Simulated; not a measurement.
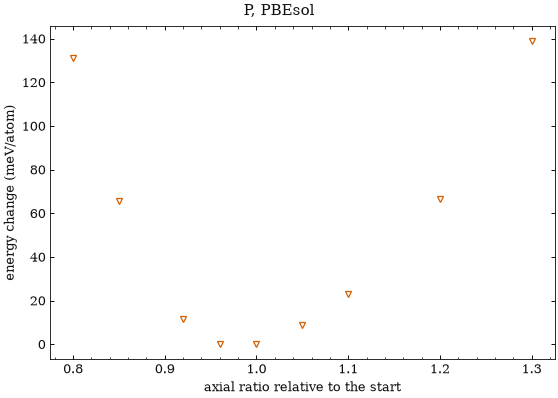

**Figure.** Energy change against relative axial ratio for P, space group R-3m (No. 166).

The energy change is 131 meV/atom at relative axial ratio 0.80 and 139 meV/atom at 1.30; the lowest computed point is at relative axial ratio 1.00 (0 meV/atom).

How it was computed, with an electronic-structure code: deformation of a crystal at fixed volume, lengths along the axis scaled against those across it, fractional coordinates fixed, by plane-wave density functional theory with PAW datasets, free energies less that of the undisturbed cell; scalar-relativistic. Level: PBEsol, no spin polarisation.

```csv
setting,value
wave cutoff,420 eV
k mesh,18×18×18
occupations,Gaussian
smearing width,0.15 eV
k shift,"(0, 0, 0) (mesh steps)"
start,as given
path,axial
axis direction,"(0, 0, 1) (Cartesian unit vector)"
```

Structure:
```yaml
crystal:
  lattice:
    - [1.72573, 0.99635, 3.12968]
    - [-1.72573, 0.99635, 3.12968]
    - [0.00000, -1.99270, 3.12968]
  atoms:
    - { symbol: P, position: [0.22708, 0.22708, 0.22708] }
    - { symbol: P, position: [0.77292, 0.77292, 0.77292] }
```

Caveats: reference crystal is not relaxed; the atomic fractions, and in a volume scan the shape, are frozen while scaling, which makes layered, chain and framework solids too stiff.

Time and hardware: 9 of the runs behind this (PBEsol single point; inputs of 2 atoms) needed 3.8 to 6.1 s of wall time each (median 4.2 s), on one thread of AMD EPYC 9R45 (Zen 5). Launch command: `dft run input.yaml --threads 1 --pin off --max-ram 2560MiB --backend cpu --events-out ev --progress --plain --runs-dir out`. The hosts were shared, so the times are rough. The program was a development build.
